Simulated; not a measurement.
System: YS.

```
CELL_PARAMETERS angstrom
2.72165 2.72165 0.00000
-2.72165 2.72165 0.00000
0.00000 0.00000 5.54595
ATOMIC_POSITIONS crystal
Y 0.50000 0.50000 0.00000
Y 0.00000 0.00000 0.50000
S 0.00000 0.00000 0.00000
S 0.50000 0.50000 0.50000
```

Space group I4/mmm; changed on purpose from its base cell (biaxial strain in the a-b plane, c and atoms relaxed: -1.5 %); computed pressure about 3 GPa in this cell.

Level of theory: DFT r2SCAN, scalar-relativistic, plane waves, PAW.

**Predict the valence pseudo-density and electron localisation function between the atoms.**

Y–S (2.77 Å): ρ at the midpoint is about 0.25 e/Å³; the ELF peaks at about 0.85 in the valence shell of S, 0.9 Å from its nucleus, and is about 0.20 at the midpoint; no shared electron pair shows on this line.

**Does the calculation make it a metal, or give it a gap?**

It has no gap at the Fermi level at this level of theory.

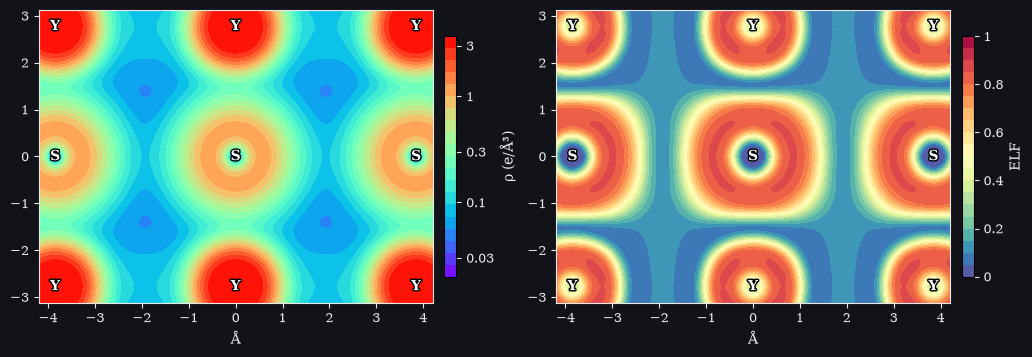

Computed valence pseudo-density and electron localisation function on the (100) plane of the conventional cell, in this order. 

The density is the valence pseudo-density of a PAW calculation; it isn't the true density close to the nuclei.

The r2SCAN cell relaxation behind this (4 atoms in its input) took 4.5 min (wall time) on one thread of Arm Neoverse V1, with a peak memory of 0.84 GiB. The command was `dft run input.yaml --threads 1 --pin off --max-ram 2560MiB --backend cpu --events-out ev --progress --plain --runs-dir out`. The host was shared, so the time is rough. The program was a development build.
